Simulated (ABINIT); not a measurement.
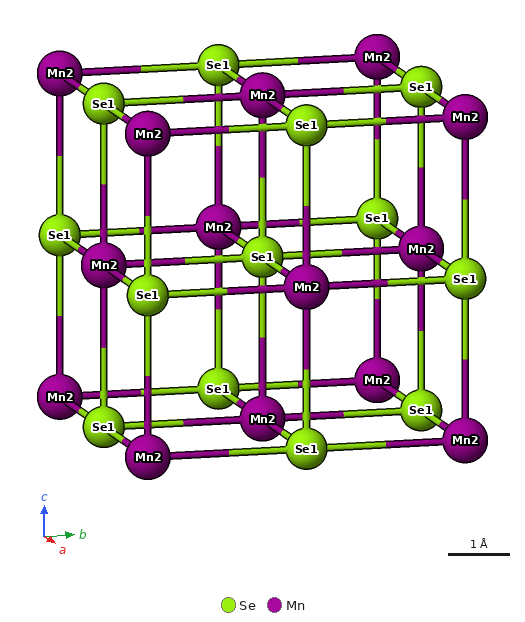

*The starting structure (ball-and-stick view of the cell 4 times as large as that of the calculation, set on its symmetry axes, seen slightly off an axis; atoms are numbered from 1 in the order of the input). An atom can appear more than once, as a periodic image.*

Near neighbours in the periodic cell (some may lie outside the picture): Se has 6 Mn at 2.73 Å; Mn has 6 Se at 2.73 Å.

Geometry relaxation, with input and output: MnSe (part 1 of 4)

- system: MnSe (Fm-3m, 2 atoms in the cell)
- method: Kohn-Sham DFT of a periodic cell, LDA, PseudoDojo NC SR LDA v0.4.1 standard, spin-polarised (ABINIT 10.8.3)

The structure derives from a Materials Project entry.

### What the program printed
```
.Version 10.8.3 of ABINIT
 Symmetries : space group Fm -3 m (#225); Bravais cF (face-center cubic)
================================================================================
 Values of the parameters that define the memory need of the present run
     intxc =       0    ionmov =       2      iscf =       7    lmnmax =       6
     lnmax =       6     mgfft =      50  mpssoang =       3    mqgrid =    3001
     natom =       2  nloc_mem =       1    nspden =       2   nspinor =       1
    nsppol =       2      nsym =      48    n1xccc =    2501    ntypat =       2
    occopt =       3   xclevel =       1
       mpw =        5545          nfft =      125000          nkpt =          16
================================================================================
================================================================================

--------------------------------------------------------------------------------
------------- Echo of variables that govern the present computation ------------
--------------------------------------------------------------------------------
 -outvars: echo values of preprocessed input variables --------
            acell      1.8897261259E+00  1.8897261259E+00  1.8897261259E+00 Bohr
              amu      7.89600000E+01  5.49380500E+01
          chkprim           0
      chksymtnons           0
          dilatmx      1.08000000E+00
             ecut      4.80000000E+01 Hartree
           ecutsm      5.00000000E-01 Hartree
           ionmov           2
              ixc           7
         kptrlatt        6    0    0      0    6    0      0    0    6
          kptrlen      4.38439780E+01
            natom           2
            nband          21
            ngfft          50      50      50
             nkpt          16
           nspden           2
           nsppol           2
            nstep          80
             nsym          48
            ntime          50
           ntypat           2
           occopt           3
          optcell           2
           prtden           0
        prtebands           0
           prteig           0
            prtwf           0
            rprim      0.0000000000E+00  2.7342916492E+00  2.7342916492E+00
                       2.7342916492E+00  0.0000000000E+00  2.7342916492E+00
                       2.7342916492E+00  2.7342916492E+00  0.0000000000E+00
          spgroup         225
           spinat      0.0000000000E+00  0.0000000000E+00  0.0000000000E+00
                       0.0000000000E+00  0.0000000000E+00  4.0000000000E+00
           tolmxf      2.00000000E-05
           tolsym      1.00000000E-06
           tolvrs      1.00000000E-12
           tsmear      1.83747000E-03 Hartree
            typat      1  2
           xangst      2.7342916492E+00  2.7342916492E+00  2.7342916492E+00
                       0.0000000000E+00  0.0000000000E+00  0.0000000000E+00
            xcart      5.1670623653E+00  5.1670623653E+00  5.1670623653E+00
                       0.0000000000E+00  0.0000000000E+00  0.0000000000E+00
             xred      5.0000000000E-01  5.0000000000E-01  5.0000000000E-01
                       0.0000000000E+00  0.0000000000E+00  0.0000000000E+00
            znucl       34.00000   25.00000

================================================================================

 chkinp: Checking input parameters for consistency.

================================================================================
== DATASET  1 ==================================================================

--- !DatasetInfo
iteration_state: {dtset: 1, }
dimensions: {natom: 2, nkpt: 16, mband: 21, nsppol: 2, nspinor: 1, nspden: 2, mpw: 5545, }
cutoff_energies: {ecut:  48.0, pawecutdg:  -1.0, }
electrons: {nelect:   3.10000000E+01, charge:   0.00000000E+00, occopt:   3.00000000E+00, tsmear:   1.83747000E-03, }
meta: {optdriver: 0, ionmov: 2, optcell: 2, iscf: 7, paral_kgb: 0, }
...

 Exchange-correlation functional for the present dataset will be:
  LDA: Perdew-Wang 92 LSD fit to Ceperley-Alder data - ixc=7
  J.P.Perdew and Y.Wang, PRB 45, 13244 (1992)

 Real(R)+Recip(G) space primitive vectors, cartesian coordinates (Bohr,Bohr^-1):
 R(1)=  0.0000000  5.1670624  5.1670624  G(1)= -0.0967668  0.0967668  0.0967668
 R(2)=  5.1670624  0.0000000  5.1670624  G(2)=  0.0967668 -0.0967668  0.0967668
 R(3)=  5.1670624  5.1670624  0.0000000  G(3)=  0.0967668  0.0967668 -0.0967668
 Unit cell volume ucvol=  2.7590598E+02 bohr^3
 Angles (23,13,12)=  6.00000000E+01  6.00000000E+01  6.00000000E+01 degrees

 getcut: wavevector=  0.0000  0.0000  0.0000  ngfft=  50  50  50
         ecut(hartree)=     55.987   => boxcut(ratio)=   2.03224

--- Pseudopotential description ------------------------------------------------
- pspini: atom type   1  psp file is ./Se.upf
  34.00000  16.00000  180309                  znucl, zion, pspdat
12 -1012 2 -1 1198                            pspcod,pspxc,lmax,lloc,mmax
     nproj     2     2     2

- pspini: atom type   2  psp file is ./Mn.upf
  25.00000  15.00000  201201                  znucl, zion, pspdat
12 -1012 2 -1 1430                            pspcod,pspxc,lmax,lloc,mmax
     nproj     2     2     2

   1.38611693E+03                                ecore*ucvol(ha*bohr**3)
--------------------------------------------------------------------------------

================================================================================

=== [ionmov= 2] Broyden-Fletcher-Goldfarb-Shanno method (forces)
================================================================================

--- Iteration: ( 1/50) Internal Cycle: (1/1)
--------------------------------------------------------------------------------

---SELF-CONSISTENT-FIELD CONVERGENCE--------------------------------------------

--- !BeginCycle
iteration_state: {dtset: 1, itime: 1, icycle: 1, }
solver: {iscf: 7, nstep: 80, nline: 4, wfoptalg: 0, }
tolerances: {tolvrs: 1.00E-12, }
...

     iter   Etot(hartree)      deltaE(h)  residm     vres2   difmagsph maxmagsph
 ETOT  1  -229.45791759477    -2.295E+02 7.730E-01 8.853E+02 2.032E+00 2.032E+00
 ETOT  2  -226.85737165082     2.601E+00 7.124E-02 5.128E+04 9.489E-01 1.083E+00
 ETOT  3  -229.87945483889    -3.022E+00 2.759E-02 1.607E+03 1.918E+00 3.000E+00
 ETOT  4  -229.95523357297    -7.578E-02 3.687E-03 4.305E+02 4.781E-01 3.478E+00
 ETOT  5  -229.96111114019    -5.878E-03 3.260E-03 3.559E+02 6.278E-02 3.541E+00
 ETOT  6  -229.97989847089    -1.879E-02 7.146E-04 1.266E+02 3.314E-01 3.873E+00
 ETOT  7  -229.98343445751    -3.536E-03 5.824E-04 5.421E+01 4.961E-02 3.922E+00
 ETOT  8  -229.98560946446    -2.175E-03 2.866E-04 5.839E+00 8.477E-03 3.926E+00
 ETOT  9  -229.98581433354    -2.049E-04 1.661E-04 1.636E+00 1.071E-02 3.916E+00
 ETOT 10  -229.98590697191    -9.264E-05 3.304E-04 1.238E-01 2.033E-02 3.936E+00
 ETOT 11  -229.98590632029     6.516E-07 2.002E-04 1.452E-01 1.333E-03 3.935E+00
 ETOT 12  -229.98591333191    -7.012E-06 3.482E-04 7.669E-03 1.387E-03 3.933E+00
 ETOT 13  -229.98591361278    -2.809E-07 1.678E-04 2.372E-05 4.551E-04 3.933E+00
 ETOT 14  -229.98591361461    -1.830E-09 2.729E-04 1.259E-06 1.067E-04 3.933E+00
 ETOT 15  -229.98591361470    -8.970E-11 1.222E-04 2.383E-07 2.071E-05 3.933E+00
 ETOT 16  -229.98591361472    -1.444E-11 2.012E-04 4.461E-09 4.553E-06 3.933E+00
 ETOT 17  -229.98591361470     1.955E-11 8.365E-05 3.630E-11 8.220E-07 3.933E+00
 ETOT 18  -229.98591361472    -1.782E-11 1.453E-04 1.686E-12 7.068E-08 3.933E+00
 ETOT 19  -229.98591361470     1.322E-11 5.310E-05 2.392E-13 6.786E-08 3.933E+00

 At SCF step   19       vres2   =  2.39E-13 < tolvrs=  1.00E-12 =>converged.

 Cartesian components of stress tensor (hartree/bohr^3)
  sigma(1 1)=  3.35440380E-04  sigma(3 2)=  0.00000000E+00
  sigma(2 2)=  3.35440380E-04  sigma(3 1)=  0.00000000E+00
  sigma(3 3)=  3.35440380E-04  sigma(2 1)=  0.00000000E+00

--- !ResultsGS
iteration_state: {dtset: 1, itime: 1, icycle: 1, }
comment   : Summary of ground state results
lattice_vectors:
- [  0.0000000,   5.1670624,   5.1670624, ]
- [  5.1670624,   0.0000000,   5.1670624, ]
- [  5.1670624,   5.1670624,   0.0000000, ]
lattice_lengths: [   7.30733,    7.30733,    7.30733, ]
lattice_angles: [ 60.000,  60.000,  60.000, ] # degrees, (23, 13, 12)
lattice_volume:   2.7590598E+02
convergence: {deltae:  1.322E-11, res2:  2.392E-13, residm:  5.310E-05, diffor: null, }
etotal    :  -2.29985914E+02
entropy   :   0.00000000E+00
fermie    :   2.38916124E-01
cartesian_stress_tensor: # hartree/bohr^3
- [  3.35440380E-04,   0.00000000E+00,   0.00000000E+00, ]
- [  0.00000000E+00,   3.35440380E-04,   0.00000000E+00, ]
- [  0.00000000E+00,   0.00000000E+00,   3.35440380E-04, ]
pressure_GPa:  -9.8690E+00
xred      :
- [  5.0000E-01,   5.0000E-01,   5.0000E-01, Se]
- [  0.0000E+00,   0.0000E+00,   0.0000E+00, Mn]
cartesian_forces: # hartree/bohr
- [ -0.00000000E+00,  -0.00000000E+00,  -0.00000000E+00, ]
- [ -0.00000000E+00,  -0.00000000E+00,  -0.00000000E+00, ]
force_length_stats: {min:   0.00000000E+00, max:   0.00000000E+00, mean:   0.00000000E+00, }
...

 Integrated electronic and magnetization densities in atomic spheres:
 ------------------------------------------------------------------------------------------------------------
 Radius=ratsph(iatom), smearing ratsm=  0.0000. Diff(up-dn)=approximate z local magnetic moment.
    Atom    Radius    up_density   dn_density  Total(up+dn)  Diff(up-dn)
    1 Se   2.00000     6.665625     6.596369     13.261994     0.069256
    2 Mn   2.00000     8.361698     4.429068     12.790766     3.932630
 ------------------------------------------------------------------------------------------------------------
  Sum:                15.027323    11.025437     26.052760     4.001886
 Total magnetization (from the atomic spheres):                4.001886
 Total magnetization (exact up - dn):                          4.562542

---OUTPUT-----------------------------------------------------------------------

 Cartesian coordinates (xcart) [bohr]
  5.16706236534471E+00  5.16706236534471E+00  5.16706236534471E+00
  0.00000000000000E+00  0.00000000000000E+00  0.00000000000000E+00
 Reduced coordinates (xred)
  5.00000000000000E-01  5.00000000000000E-01  5.00000000000000E-01
  0.00000000000000E+00  0.00000000000000E+00  0.00000000000000E+00
 Cartesian forces (fcart) [Ha/bohr]; max,rms= 0.00000E+00 0.00000E+00 (free atoms)
 -0.00000000000000E+00 -0.00000000000000E+00 -0.00000000000000E+00
 -0.00000000000000E+00 -0.00000000000000E+00 -0.00000000000000E+00
 Gradient of E wrt nuclear positions in reduced coordinates (gred)
  0.00000000000000E+00  0.00000000000000E+00  0.00000000000000E+00
  0.00000000000000E+00  0.00000000000000E+00  0.00000000000000E+00
 Scale of Primitive Cell (acell) [bohr]
  1.88972612590778E+00  1.88972612590778E+00  1.88972612590778E+00
 Real space primitive translations (rprimd) [bohr]
  0.00000000000000E+00  5.16706236534472E+00  5.16706236534472E+00
  5.16706236534472E+00  0.00000000000000E+00  5.16706236534472E+00
  5.16706236534472E+00  5.16706236534472E+00  0.00000000000000E+00
 Unitary Cell Volume (ucvol) [Bohr^3]=  2.75905975184885E+02
 Angles (23,13,12)= [degrees]
  6.00000000000000E+01  6.00000000000000E+01  6.00000000000000E+01
 Lengths [Bohr]
  7.30732967469810E+00  7.30732967469810E+00  7.30732967469810E+00
 Stress tensor in cartesian coordinates (strten) [Ha/bohr^3]
  3.35440379636932E-04  0.00000000000000E+00  0.00000000000000E+00
  0.00000000000000E+00  3.35440379636932E-04  0.00000000000000E+00
  0.00000000000000E+00  0.00000000000000E+00  3.35440379636932E-04
 Total energy (etotal) [Ha]= -2.29985913614704E+02

--- Iteration: ( 2/50) Internal Cycle: (1/1)
--------------------------------------------------------------------------------

---SELF-CONSISTENT-FIELD CONVERGENCE--------------------------------------------

--- !BeginCycle
iteration_state: {dtset: 1, itime: 2, icycle: 1, }
solver: {iscf: 7, nstep: 80, nline: 4, wfoptalg: 0, }
tolerances: {tolvrs: 1.00E-12, }
...

     iter   Etot(hartree)      deltaE(h)  residm     vres2   difmagsph maxmagsph
 ETOT  1  -229.87461567485    -2.299E+02 1.267E-03 1.963E+03 3.772E+00 3.772E+00
 ETOT  2  -229.68251998670     1.921E-01 2.562E-03 5.133E+03 1.963E-01 3.575E+00
 ETOT  3  -229.98649426247    -3.040E-01 6.080E-03 3.478E+01 2.610E-01 3.836E+00
 ETOT  4  -229.98852561290    -2.031E-03 3.568E-04 4.684E-01 2.291E-02 3.859E+00
 ETOT  5  -229.98855136084    -2.575E-05 3.772E-05 3.922E-02 9.251E-03 3.868E+00
 ETOT  6  -229.98855533108    -3.970E-06 4.999E-05 1.608E-02 5.748E-03 3.874E+00
 ETOT  7  -229.98855627046    -9.394E-07 3.914E-05 4.672E-04 2.421E-03 3.877E+00
 ETOT  8  -229.98855631448    -4.401E-08 6.623E-05 2.368E-05 4.165E-04 3.877E+00
 ETOT  9  -229.98855631777    -3.291E-09 3.844E-05 1.392E-06 2.095E-04 3.877E+00
 ETOT 10  -229.98855631785    -8.234E-11 6.130E-05 7.917E-08 1.773E-05 3.877E+00
 ETOT 11  -229.98855631783     2.220E-11 3.799E-05 4.405E-09 5.728E-06 3.877E+00
 ETOT 12  -229.98855631785    -2.024E-11 5.604E-05 1.789E-10 1.160E-06 3.877E+00
 ETOT 13  -229.98855631784     9.805E-12 3.555E-05 1.488E-12 7.000E-08 3.877E+00
 ETOT 14  -229.98855631786    -2.325E-11 5.040E-05 9.888E-14 5.278E-08 3.877E+00

 At SCF step   14       vres2   =  9.89E-14 < tolvrs=  1.00E-12 =>converged.

 Cartesian components of stress tensor (hartree/bohr^3)
  sigma(1 1)=  3.03827355E-04  sigma(3 2)=  0.00000000E+00
  sigma(2 2)=  3.03827355E-04  sigma(3 1)=  0.00000000E+00
  sigma(3 3)=  3.03827355E-04  sigma(2 1)=  0.00000000E+00

--- !ResultsGS
iteration_state: {dtset: 1, itime: 2, icycle: 1, }
comment   : Summary of ground state results
lattice_vectors:
- [  0.0000000,   5.1150651,   5.1150651, ]
- [  5.1150651,   0.0000000,   5.1150651, ]
- [  5.1150651,   5.1150651,   0.0000000, ]
lattice_lengths: [   7.23379,    7.23379,    7.23379, ]
lattice_angles: [ 60.000,  60.000,  60.000, ] # degrees, (23, 13, 12)
lattice_volume:   2.6766002E+02
convergence: {deltae: -2.325E-11, res2:  9.888E-14, residm:  5.040E-05, diffor: null, }
etotal    :  -2.29988556E+02
entropy   :   0.00000000E+00
fermie    :   2.51562022E-01
cartesian_stress_tensor: # hartree/bohr^3
- [  3.03827355E-04,   0.00000000E+00,   0.00000000E+00, ]
- [  0.00000000E+00,   3.03827355E-04,   0.00000000E+00, ]
- [  0.00000000E+00,   0.00000000E+00,   3.03827355E-04, ]
pressure_GPa:  -8.9389E+00
xred      :
- [  5.0000E-01,   5.0000E-01,   5.0000E-01, Se]
- [  0.0000E+00,   0.0000E+00,   0.0000E+00, Mn]
cartesian_forces: # hartree/bohr
- [ -0.00000000E+00,  -0.00000000E+00,  -0.00000000E+00, ]
- [ -0.00000000E+00,  -0.00000000E+00,  -0.00000000E+00, ]
force_length_stats: {min:   0.00000000E+00, max:   0.00000000E+00, mean:   0.00000000E+00, }
...

 Integrated electronic and magnetization densities in atomic spheres:
```

Run time: a run of the LDA cell relaxation behind this (2 atoms in its input) took 22 min of wall time on one thread of Arm Neoverse V2. Command: `abinit run.abi > log 2>&1`. The host was shared with other jobs, which can slow a run.
